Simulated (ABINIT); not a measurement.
Single-point calculation, with input and output: AlP

System: AlP (F-43m, 2 atoms in the cell).
Method: Kohn-Sham DFT of a periodic cell, PBE, PseudoDojo NC SR PBE v0.4 stringent, no spin polarisation (ABINIT 10.8.3).

The structure derives from an entry of the Crystallography Open Database.

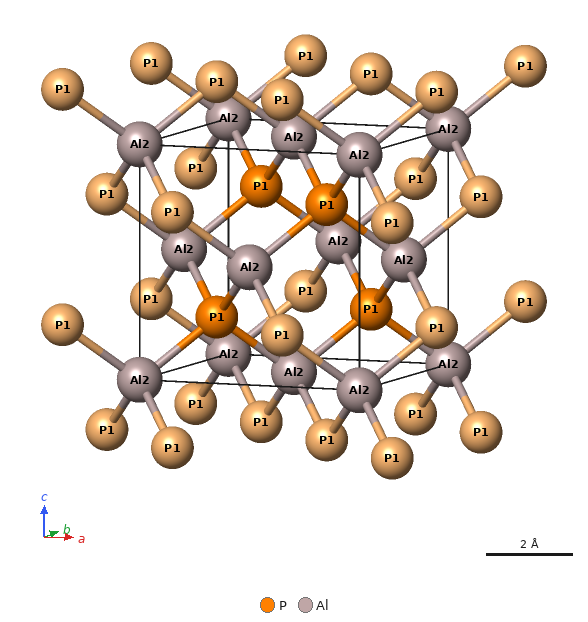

**Figure 1.** The input geometry (ball-and-stick view of the cell 4 times as large as that of the calculation, set on its symmetry axes, seen slightly off an axis; neighbours outside the cell are drawn fainter; atoms are numbered from 1 in the order of the input).

## Summary

```json
{"quantity": "outcome", "value": "converged"}
{"quantity": "space group (tolerance 0.01 Å)", "value": "F-43m (216)"}
{"quantity": "electrons treated", "value": "8"}
{"quantity": "free energy", "value": "−252.7511 eV"}
{"quantity": "Fermi energy", "value": "4.372 eV"}
{"quantity": "gap on the k-point mesh", "value": "1.64 eV"}
{"quantity": "pressure", "value": "−0.71 GPa"}
{"quantity": "largest force (length of the vector)", "value": "under 0.001 eV/Å"}
{"quantity": "hardware", "value": "1 thread of Arm Neoverse V1, 24 GiB of memory available, shared host"}
{"quantity": "wall time", "value": "4.8 s"}
{"quantity": "peak memory", "value": "0.06 GiB"}
```

Points of doubt noted for this run: cutoff too low for stress.

## Input
```
# Pseudopotentials
pp_dirpath "./"
pseudos "P.upf, Al.upf"

# Structure
acell 3.9051611844 3.9051611844 3.9051611844 Angstrom
rprim
     0.0000000000     0.7071067812     0.7071067812
     0.7071067812     0.0000000000     0.7071067812
     0.7071067812     0.7071067812     0.0000000000
ntypat 2
znucl 15 13
natom 2
typat 1 2
xred
     0.7500000000     0.7500000000     0.7500000000
     0.0000000000     0.0000000000     0.0000000000
chkprim 0
chksymtnons 0
tolsym 1.0e-6

# Plane-wave basis
ecut 18.0

# k points
kptopt 1
ngkpt 6 6 6
nshiftk 1
shiftk 0.0 0.0 0.0

# Exchange and correlation
ixc 11

# Bands and occupations
nband 8
occopt 3
tsmear 0.00183747

# SCF cycle
nstep 100
tolvrs 1.0e-10

# Output
iomode 3
prtwf 0
prteig 0
prtebands 0
enunit 1
prtden 1
prtvha 1
prtvclmb 1
prtpot 1
prtelf 1
```

Launched with:
```bash
abinit run.abi > log 2>&1
```

## Output
```
.Version 10.8.3 of ABINIT
 Symmetries : space group F-4 3 m (#216); Bravais cF (face-center cubic)
================================================================================
 Values of the parameters that define the memory need of the present run
     intxc =       0    ionmov =       0      iscf =       7    lmnmax =       6
     lnmax =       6     mgfft =      30  mpssoang =       3    mqgrid =    3001
     natom =       2  nloc_mem =       1    nspden =       1   nspinor =       1
    nsppol =       1      nsym =      24    n1xccc =    2501    ntypat =       2
    occopt =       3   xclevel =       2
       mpw =        1044          nfft =       27000          nkpt =          16
================================================================================
================================================================================

--------------------------------------------------------------------------------
------------- Echo of variables that govern the present computation ------------
--------------------------------------------------------------------------------
 -outvars: echo values of preprocessed input variables --------
            acell      7.3796851160E+00  7.3796851160E+00  7.3796851160E+00 Bohr
              amu      3.09737620E+01  2.69815390E+01
          chkprim           0
      chksymtnons           0
             ecut      1.80000000E+01 Hartree
           enunit           1
              ixc          11
         kptrlatt        6    0    0      0    6    0      0    0    6
          kptrlen      4.42781107E+01
            natom           2
            nband           8
            ngfft          30      30      30
             nkpt          16
            nstep         100
             nsym          24
           ntypat           2
           occopt           3
        prtebands           0
           prteig           0
           prtelf           1
           prtpot           1
         prtvclmb           1
           prtvha           1
            prtwf           0
            rprim      0.0000000000E+00  7.0710678120E-01  7.0710678120E-01
                       7.0710678120E-01  0.0000000000E+00  7.0710678120E-01
                       7.0710678120E-01  7.0710678120E-01  0.0000000000E+00
          spgroup         216
           tolsym      1.00000000E-06
           tolvrs      1.00000000E-10
           tsmear      1.83747000E-03 Hartree
            typat      1  2
           xangst      4.1420489328E+00  4.1420489328E+00  4.1420489328E+00
                       0.0000000000E+00  0.0000000000E+00  0.0000000000E+00
            xcart      7.8273380830E+00  7.8273380830E+00  7.8273380830E+00
                       0.0000000000E+00  0.0000000000E+00  0.0000000000E+00
             xred      7.5000000000E-01  7.5000000000E-01  7.5000000000E-01
                       0.0000000000E+00  0.0000000000E+00  0.0000000000E+00
            znucl       15.00000   13.00000

================================================================================

 chkinp: Checking input parameters for consistency.

================================================================================
== DATASET  1 ==================================================================

--- !DatasetInfo
iteration_state: {dtset: 1, }
dimensions: {natom: 2, nkpt: 16, mband: 8, nsppol: 1, nspinor: 1, nspden: 1, mpw: 1044, }
cutoff_energies: {ecut:  18.0, pawecutdg:  -1.0, }
electrons: {nelect:   8.00000000E+00, charge:   0.00000000E+00, occopt:   3.00000000E+00, tsmear:   1.83747000E-03, }
meta: {optdriver: 0, ionmov: 0, optcell: 0, iscf: 7, paral_kgb: 0, }
...

 Exchange-correlation functional for the present dataset will be:
  GGA: Perdew-Burke-Ernzerhof functional - ixc=11
  J.P.Perdew, K.Burke, M.Ernzerhof, PRL 77, 3865 (1996)

 Real(R)+Recip(G) space primitive vectors, cartesian coordinates (Bohr,Bohr^-1):
 R(1)=  0.0000000  5.2182254  5.2182254  G(1)= -0.0958180  0.0958180  0.0958180
 R(2)=  5.2182254  0.0000000  5.2182254  G(2)=  0.0958180 -0.0958180  0.0958180
 R(3)=  5.2182254  5.2182254  0.0000000  G(3)=  0.0958180  0.0958180 -0.0958180
 Unit cell volume ucvol=  2.8418326E+02 bohr^3
 Angles (23,13,12)=  6.00000000E+01  6.00000000E+01  6.00000000E+01 degrees

 getcut: wavevector=  0.0000  0.0000  0.0000  ngfft=  30  30  30
         ecut(hartree)=     18.000   => boxcut(ratio)=   2.13090

--- Pseudopotential description ------------------------------------------------
- pspini: atom type   1  psp file is ./P.upf
12 -101130 2 -1 1298                          pspcod,pspxc,lmax,lloc,mmax
     nproj     2     2     2

- pspini: atom type   2  psp file is ./Al.upf
12 -101130 2 -1 1876                          pspcod,pspxc,lmax,lloc,mmax
     nproj     2     2     2

   9.71240773E+01                                ecore*ucvol(ha*bohr**3)
--------------------------------------------------------------------------------

================================================================================

--- !BeginCycle
iteration_state: {dtset: 1, }
solver: {iscf: 7, nstep: 100, nline: 4, wfoptalg: 0, }
tolerances: {tolvrs: 1.00E-10, }
...

     iter   Etot(hartree)      deltaE(h)  residm     vres2
 ETOT  1  -9.2724427170722    -9.272E+00 2.891E-02 3.347E+01
 ETOT  2  -9.2878023879063    -1.536E-02 1.124E-03 1.925E+00
 ETOT  3  -9.2884290022234    -6.266E-04 8.151E-04 1.504E-02
 ETOT  4  -9.2884310093407    -2.007E-06 7.485E-05 1.526E-03
 ETOT  5  -9.2884311766120    -1.673E-07 6.422E-05 5.552E-05
 ETOT  6  -9.2884311819177    -5.306E-09 4.754E-06 2.540E-07
 ETOT  7  -9.2884311819376    -1.998E-11 5.284E-06 1.968E-09
 ETOT  8  -9.2884311819378    -1.208E-13 3.802E-07 3.513E-11

 At SCF step    8       vres2   =  3.51E-11 < tolvrs=  1.00E-10 =>converged.

 Compute ELF
--------------------------------------------------------------------------------

 Compute kinetic energy density

 Compute gradient of the electron density
 Electron Localization Function (ELF) [min:0;max:1]
)     Maximum=    9.4017E-01  at reduced coord.    0.8667    0.8667    0.8667
)     Minimum=    3.2127E-06  at reduced coord.    0.0000    0.0000    0.0000
   Integrated=    1.1665E+02

--------------------------------------------------------------------------------
 End of ELF section

 Cartesian components of stress tensor (hartree/bohr^3)
  sigma(1 1)=  2.42290067E-05  sigma(3 2)=  0.00000000E+00
  sigma(2 2)=  2.42290067E-05  sigma(3 1)=  0.00000000E+00
  sigma(3 3)=  2.42290067E-05  sigma(2 1)=  0.00000000E+00

--- !ResultsGS
iteration_state: {dtset: 1, }
comment   : Summary of ground state results
lattice_vectors:
- [  0.0000000,   5.2182254,   5.2182254, ]
- [  5.2182254,   0.0000000,   5.2182254, ]
- [  5.2182254,   5.2182254,   0.0000000, ]
lattice_lengths: [   7.37969,    7.37969,    7.37969, ]
lattice_angles: [ 60.000,  60.000,  60.000, ] # degrees, (23, 13, 12)
lattice_volume:   2.8418326E+02
convergence: {deltae: -1.208E-13, res2:  3.513E-11, residm:  3.802E-07, diffor: null, }
etotal    :  -9.28843118E+00
entropy   :   0.00000000E+00
fermie    :   1.60668711E-01
cartesian_stress_tensor: # hartree/bohr^3
- [  2.42290067E-05,   0.00000000E+00,   0.00000000E+00, ]
- [  0.00000000E+00,   2.42290067E-05,   0.00000000E+00, ]
- [  0.00000000E+00,   0.00000000E+00,   2.42290067E-05, ]
pressure_GPa:  -7.1284E-01
xred      :
- [  7.5000E-01,   7.5000E-01,   7.5000E-01,  P]
- [  0.0000E+00,   0.0000E+00,   0.0000E+00, Al]
cartesian_forces: # hartree/bohr
- [ -0.00000000E+00,  -0.00000000E+00,  -0.00000000E+00, ]
- [ -0.00000000E+00,  -0.00000000E+00,  -0.00000000E+00, ]
force_length_stats: {min:   0.00000000E+00, max:   0.00000000E+00, mean:   0.00000000E+00, }
...

 Integrated electronic density in atomic spheres:
 ------------------------------------------------
 Atom  Sphere_radius  Integrated_density
    1        2.00000          2.87491611
    2        2.00000          0.87672707
================================================================================

 ----iterations are completed or convergence reached----

 Mean square residual over all n,k,spin=   53.704E-10; max=  38.025E-08
 reduced coordinates (array xred) for    2 atoms
       0.750000000000      0.750000000000      0.750000000000
       0.000000000000      0.000000000000      0.000000000000
 rms dE/dt=  0.0000E+00; max dE/dt=  0.0000E+00; dE/dt below (all hartree)
    1       0.000000000000      0.000000000000      0.000000000000
    2       0.000000000000      0.000000000000      0.000000000000

 cartesian coordinates (angstrom) at end:
    1      4.14204893275240     4.14204893275240     4.14204893275240
    2      0.00000000000000     0.00000000000000     0.00000000000000

 cartesian forces (hartree/bohr) at end:
    1     -0.00000000000000    -0.00000000000000    -0.00000000000000
    2     -0.00000000000000    -0.00000000000000    -0.00000000000000
 frms,max,avg= 0.0000000E+00 0.0000000E+00   0.000E+00  0.000E+00  0.000E+00 h/b

 cartesian forces (eV/Angstrom) at end:
    1     -0.00000000000000    -0.00000000000000    -0.00000000000000
    2     -0.00000000000000    -0.00000000000000    -0.00000000000000
 frms,max,avg= 0.0000000E+00 0.0000000E+00   0.000E+00  0.000E+00  0.000E+00 e/A
 length scales=  7.379685116042  7.379685116042  7.379685116042 bohr
              =  3.905161184400  3.905161184400  3.905161184400 angstroms
 Fermi (or HOMO) energy (eV) =   4.37202   Average Vxc (eV)=  -8.93249
 Eigenvalues (   eV  ) for nkpt=  16  k points:
 kpt#   1, nband=  8, wtk=  0.00463, kpt=  0.0000  0.0000  0.0000 (reduced coord)
  -7.76482    3.55105    3.55105    3.55105    6.54616    8.06037    8.06037    8.06037
 prteigrs : prtvol=0 or 1, do not print more k-points.

--- !EnergyTerms
iteration_state     : {dtset: 1, }
comment             : Components of total free energy in Hartree
kinetic             :  3.35770433467808E+00
hartree             :  9.46671116040167E-01
xc                  : -3.13397447195161E+00
Ewald energy        : -8.62090922765045E+00
psp_core            :  3.41765649223726E-01
local_psp           : -3.57545487745610E+00
non_local_psp       :  1.39576629531848E+00
internal            : -9.28843118179771E+00
'-kT*entropy'       : -1.40057744632913E-10
total_energy        : -9.28843118193777E+00
total_energy_eV     : -2.52751088510923E+02
band_energy         : -2.39137560119357E-01
...

 Cartesian components of stress tensor (hartree/bohr^3)
  sigma(1 1)=  2.42290067E-05  sigma(3 2)=  0.00000000E+00
  sigma(2 2)=  2.42290067E-05  sigma(3 1)=  0.00000000E+00
  sigma(3 3)=  2.42290067E-05  sigma(2 1)=  0.00000000E+00

-Cartesian components of stress tensor (GPa)         [Pressure= -7.1284E-01 GPa]
- sigma(1 1)=  7.12841987E-01  sigma(3 2)=  0.00000000E+00
- sigma(2 2)=  7.12841987E-01  sigma(3 1)=  0.00000000E+00
- sigma(3 3)=  7.12841987E-01  sigma(2 1)=  0.00000000E+00

== END DATASET(S) ==============================================================
================================================================================

 -outvars: echo values of variables after computation  --------
            acell      7.3796851160E+00  7.3796851160E+00  7.3796851160E+00 Bohr
           etotal     -9.2884311819E+00
            fcart     -0.0000000000E+00 -0.0000000000E+00 -0.0000000000E+00
                      -0.0000000000E+00 -0.0000000000E+00 -0.0000000000E+00
            rprim      0.0000000000E+00  7.0710678120E-01  7.0710678120E-01
                       7.0710678120E-01  0.0000000000E+00  7.0710678120E-01
                       7.0710678120E-01  7.0710678120E-01  0.0000000000E+00
           strten      2.4229006681E-05  2.4229006681E-05  2.4229006681E-05
                       0.0000000000E+00  0.0000000000E+00  0.0000000000E+00
           xangst      4.1420489328E+00  4.1420489328E+00  4.1420489328E+00
                       0.0000000000E+00  0.0000000000E+00  0.0000000000E+00
             xred      7.5000000000E-01  7.5000000000E-01  7.5000000000E-01
                       0.0000000000E+00  0.0000000000E+00  0.0000000000E+00
 Calculation completed.
```
